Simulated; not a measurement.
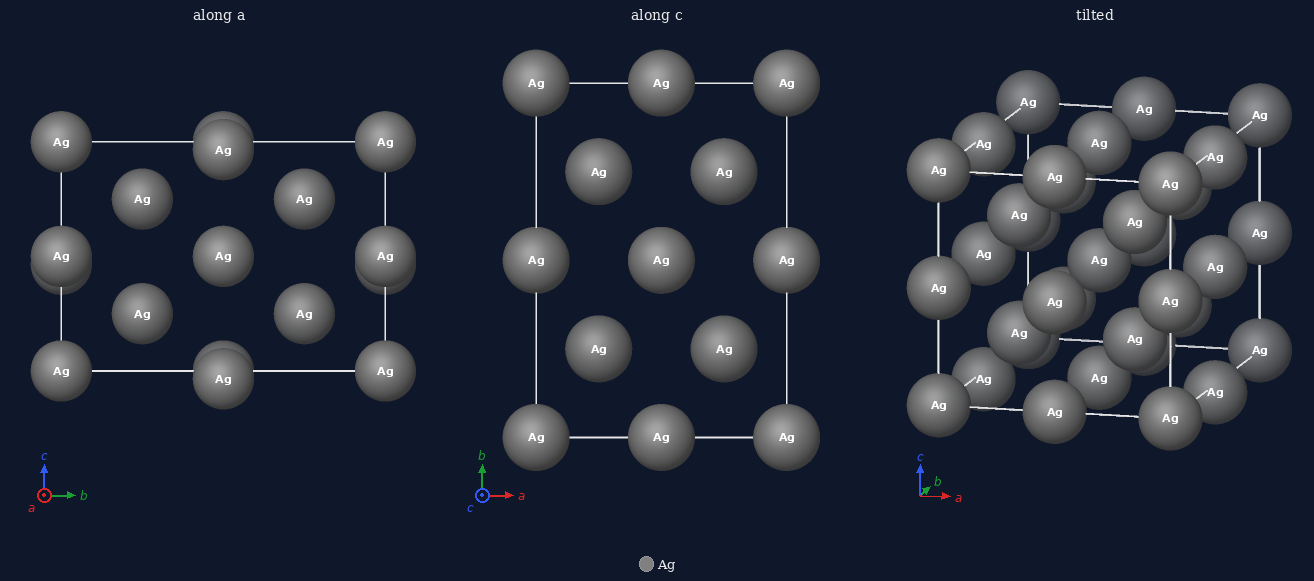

Spheres-only representation of a periodic structure, projected along the a axis, along the c axis and slightly off an axis. The outline marks the conventional unit cell.

Edges and angles: a = 5.865 Å, b = 8.294 Å, c = 5.865 Å, α = 90.00°, β = 90.00°, γ = 90.00°.

The composition is Ag.

**Which of the Bravais lattices applies?**

Body-centred orthorhombic.

**What is the Hermann-Mauguin symbol of the space group?**

Imm2 (No. 44), with Ag on 2b, Ag on 2b, Ag on 8e, Ag on 2a and Ag on 2a.

Origin of the cell: a structure as deposited in the Crystallography Open Database. The cell was then strained or its atoms displaced on purpose. A calculation with the program used it as input.

At this level of theory the run's own cell isn't at rest (force components up to 0.7 eV/Å), so its distances can differ from those at equilibrium, the more so the softer the solid.

Run time: the PBE single point behind this (8 atoms in its input) took 3.6 min of wall time on one thread of Intel Xeon Platinum 8488C (Sapphire Rapids), with a peak memory of 2.3 GiB. The host was shared with other jobs. The program was a development build.
